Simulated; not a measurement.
A series of calculations on BaTiO$_{3}$

## 1. Relaxation

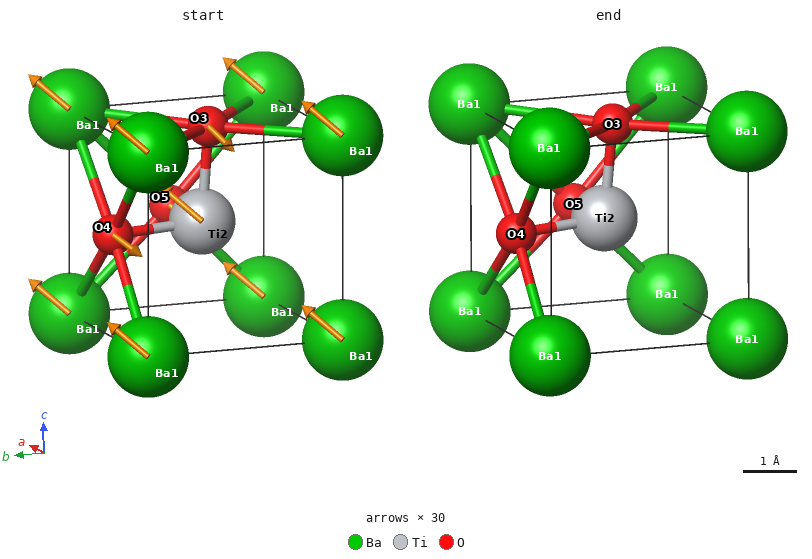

The structure of solid BaTiO3 (set up in R3m) before (left) and after (right) a relaxation, at one scale. The orange arrows give the displacements (the part carried along by the change of the cell is left out), 30 times their true length.

The picture is a ball-and-stick view of the cell of the calculation, seen from a free direction.

All numbers below come from DFT PBE, scalar-relativistic, plane waves, PAW. Set-up: plane-wave cutoff 420 eV; k-point mesh 6 × 6 × 6; occupations gaussian; smearing width 0.02 eV; no spin polarisation; cell and atoms relaxed; force threshold 0.005 eV/Å; at most 80 steps.

### Describe what moved and what it gained.

The atom that moves furthest relative to the cell is Ti2 (0.037 Å along [1 1 1]). By element the largest moves are Ti 0.037 Å, Ba 0.035 Å, O 0.024 Å. Cell: a = b = c 4.004 → 4.060 Å (+1.4 %), α 89.9° → 89.7°, β 89.9° → 89.7°, γ 89.9° → 89.7°. Volume +4.2 %. Among the contacts that change: Ba1–O3 2.884 → 2.976 Å, Ti2–O3 2.136 → 2.206 Å, Ba1–Ti2 3.574 → 3.635 Å, Ba1–Ti2 (another image) 3.379 → 3.434 Å. Bond angles that change, for instance: O3–Ti2–O3 172.7° → 169.9°, Ti2–O5–Ti2 172.7° → 169.9°, Ba1–O5–Ba1 176.4° → 174.1°. The space group stays R3m (No. 160). After 7 accepted moves (9 points after the start) the energy has fallen by 8.1 meV per atom. Largest force component: 0.18 eV/Å at the start, 0.0015 eV/Å at the end. The pressure goes from 5.01 to 0.01 GPa. At 2 points the geometry stayed and the basis and grid were re-selected for the new cell (energy shift of 2.1 meV per atom at most each time).

## 2. Relaxation

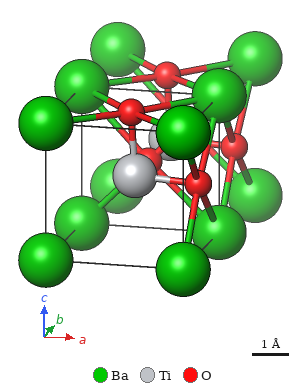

Starting structure of crystalline BaTiO$_{3}$ (set up in R3m). Style: ball-and-stick. Shown: the cell of the calculation, repeated 1 × 2 × 1 with one cell outlined, slightly off an axis.

Method: DFT PBE+U, scalar-relativistic, plane waves, PAW.

The input:
```yaml
crystal:
  lattice:
    - [2.8276681575, 1.6325549719, 2.317731608]
    - [-2.8276681575, 1.6325549719, 2.317731608]
    - [0.0, -3.2651099438, 2.317731608]
  atoms:
    - { symbol: Ba, position: [0.0, 0.0, 0.0] }
    - { symbol: Ti, position: [0.514, 0.514, 0.514] }
    - { symbol: O, position: [0.4916, 0.4916, 0.9815] }
    - { symbol: O, position: [0.4916, 0.9815, 0.4916] }
    - { symbol: O, position: [0.9815, 0.4916, 0.4916] }
basis:
  ecutwfc: 420
kpoints:
  mp_grid: { grid: [6, 6, 6] }
hamiltonian:
  xc: pbe
  hubbard: { sites: [{ species: Ti, l: d, u_eff: 4.0 }] }
scf:
  occupations: { method: gaussian, width: 0.02 }
output:
  forces: true
  stress: true
  eigenvalues: true
  write_density: true
  write_potential: true
  elf: true
  volumetric_format: npy
relax:
  adjacent_minimum: "off"
  f_tol: 0.005
  max_steps: 80
  cell: { stress_tol: 0.05 }
```

Command:
```bash
dft run input.yaml --threads 2 --pin off --max-ram 7168MiB --backend cpu --events-out ev --progress --plain --runs-dir out
```

Question: Where does the relaxation end?

Answer: The energy falls by 10.1 meV per atom in 7 accepted moves (10 points after the start). The largest force component goes from 0.5 to 0.00022 eV/Å. Pressure: 6.40 GPa at the start and 0.01 GPa at the end. The line search rejected the trial step at point 5 of the run, counted from 0. The SCF was repeated twice at an unchanged geometry on a basis and grid sized afresh for the cell, which shifted the energy by 1.8 meV per atom at most. The largest move relative to the cell is that of Ba1, 0.019 Å along [1 1 1]. Largest moves by element: Ba 0.019 Å, O 0.009 Å, Ti 0.008 Å. The drawn cell changes as follows: a = b = c 4.004 → 4.051 Å (+1.2 %); the volume changes by +3.6 %. Some distances before and after: Ba1–Ti2 3.379 → 3.448 Å, Ba1–O3 2.884 → 2.941 Å, Ba1–Ti2 (another image) 3.433 → 3.482 Å, Ba1–O3 (another image) 2.829 → 2.862 Å. The space group stays R3m (No. 160).

After the run, drawn alike:

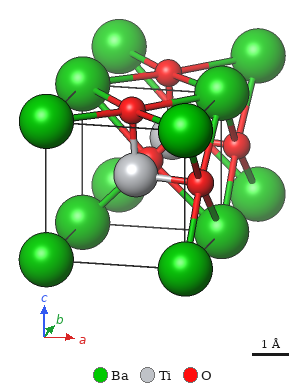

## 3. Scan

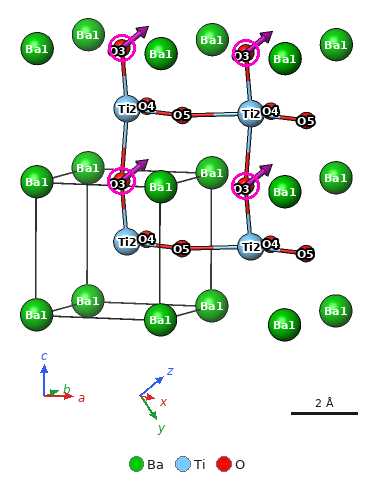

A scan of a crystal of BaTiO3 (R3m): O3 (one in each cell of 5 atoms) is moved along Cartesian [0 0 1], all else fixed. The picture shows the reference cell. The purple arrows give the direction of positive displacement. The ringed atoms are those of the scanned coordinate. The picture is a ball-and-stick view of the cell of the calculation, repeated 2 × 1 × 2 with one cell outlined, seen slightly off an axis.

Theory: DFT PBE, scalar-relativistic, plane waves, PAW. Set-up: plane-wave cutoff 420 eV; k-point mesh 6 × 6 × 6; occupations gaussian; smearing width 0.05 eV; no spin polarisation. Energies (free energies at the smearing named) are counted from the relaxed crystal.

The input:
```yaml
crystal:
  lattice:
    - [2.863070691, 1.6529946342, 2.356300394]
    - [-2.863070691, 1.6529946342, 2.356300394]
    - [0.0, -3.3059892684, 2.356300394]
  atoms:
    - { symbol: Ba, position: [0.0049545205, 0.0049545205, 0.0049545205] }
    - { symbol: Ti, position: [0.5191875227, 0.5191875227, 0.5191875227] }
    - { symbol: O, position: [0.4883938465, 0.4883938465, 0.9777702638] }
    - { symbol: O, position: [0.4883938465, 0.9777702638, 0.4883938465] }
    - { symbol: O, position: [0.9777702638, 0.4883938465, 0.4883938465] }
basis:
  ecutwfc: 420
kpoints:
  mp_grid: { grid: [6, 6, 6] }
hamiltonian:
  xc: pbe
scf:
  occupations: { method: gaussian, width: 0.05 }
output:
  forces: true
  stress: true
  eigenvalues: true
  write_density: true
  write_potential: true
  elf: true
  volumetric_format: npy
```

Run as
```bash
dft run input.yaml --threads 1 --pin off --max-ram 2560MiB --backend cpu --events-out ev --progress --plain --runs-dir out
```

Question: Predict the energy profile (the displacement: −0.200, −0.150, −0.100, −0.050, 0.000, 0.050, 0.100, 0.150, 0.175, 0.200 Å).

Answer:
| displacement (Å) | energy change (meV/cell) |
| --- | --- |
| −0.200 | 142.9 |
| −0.150 | 78.8 |
| −0.100 | 34.4 |
| −0.050 | 8.4 |
| 0.000 | 0.0 |
| 0.050 | 8.1 |
| 0.100 | 31.9 |
| 0.150 | 70.4 |
| 0.175 | 95.0 |
| 0.200 | 123.0 |

The lowest computed point lies at the displacement 0.00 Å (0.0 meV/cell). At the ends of the scan the energy is 142.9 meV/cell (−0.20 Å) and 123.0 meV/cell (0.20 Å). A fit over the points gives a curvature at zero of about 6.6 eV/Å². The well is lopsided: at ±0.200 Å the energy is 1.2 times higher on the negative side. At the highest point the shortest interatomic distance is 1.78 Å, against 1.87 Å in the reference. The distortion takes the space group from R3m to Cm.

As a plot:

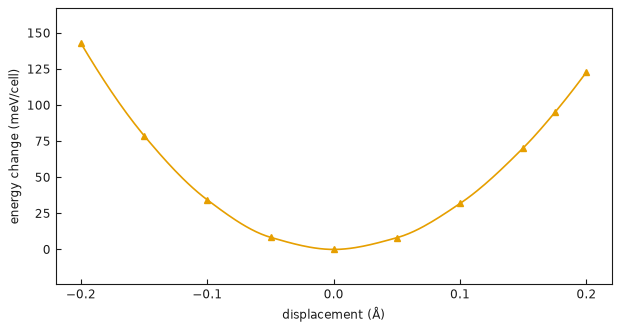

## 4. Scan

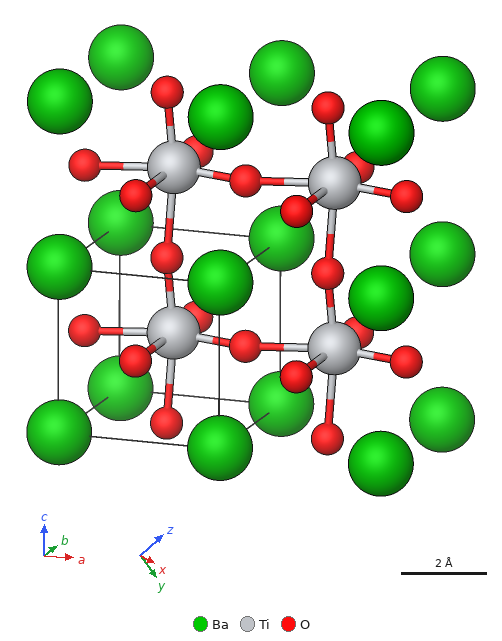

Energy scan for crystalline BaTiO3 (R3m), in which the ratio of the cell's length along z to its lengths across, counted as 1 for the reference, is changed at fixed volume (a c/a path), with the atoms kept at their fractional coordinates. x, y and z are the Cartesian axes of the input. The picture shows the reference cell. Style: ball-and-stick. Shown: the cell of the calculation, repeated 2 × 1 × 2 with one cell outlined, slightly off an axis.

The calculation used DFT PBE, scalar-relativistic, plane waves, PAW. Set-up: plane-wave cutoff 420 eV; k-point mesh 6 × 6 × 6; occupations gaussian; smearing width 0.05 eV; no spin polarisation. Energies (free energies at the smearing named) are counted from the relaxed crystal.

```
Ba Ti O
1.0
     2.86307    1.65299    2.35630
    -2.86307    1.65299    2.35630
     0.00000   -3.30599    2.35630
Ba Ti O
1 1 3
Direct
  0.00495 0.00495 0.00495
  0.51919 0.51919 0.51919
  0.48839 0.48839 0.97777
  0.48839 0.97777 0.48839
  0.97777 0.48839 0.48839
```

Q: Give the energy at each point (the relative ratio: 0.80, 0.85, 0.92, 0.96, 1.00, 1.05, 1.10, 1.20, 1.30).

A:
```
axial ratio over its reference value  E − E(ref) (meV/atom)
                                0.80                    291
                                0.85                    154
                                0.92                     40
                                0.96                     10
                                1.00                      0
                                1.05                     13
                                1.10                     50
                                1.20                    180
                                1.30                    366
```

Of the computed points the lowest is at the relative ratio 1.00, 0 meV/atom. At the ends of the scan the energy is 291 meV/atom (0.80) and 366 meV/atom (1.30). The distortion keeps the space group R3m. At the relative ratio 1.30 the cell of the drawing goes a 4.060 → 4.130 Å, b 4.060 → 4.130 Å, c 4.060 → 4.130 Å, α 89.7° → 78.9°, β 89.7° → 78.9°, γ 89.7° → 78.9°.

The computed profile:

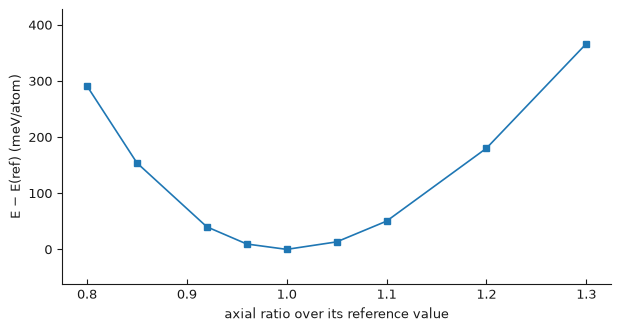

Wall times with 5 atoms in the input, where recorded: PBE single point (19 runs), 4.5 to 10 s each on one thread of Arm Neoverse V2; PBE+U cell relaxation, 46 s on 2 threads of Arm Neoverse V1; PBE cell relaxation, 2 min on one thread of Arm Neoverse N1. The times give a sense of scale, and aren't a controlled comparison. The hosts were shared, so the times are rough. The program was a development build.
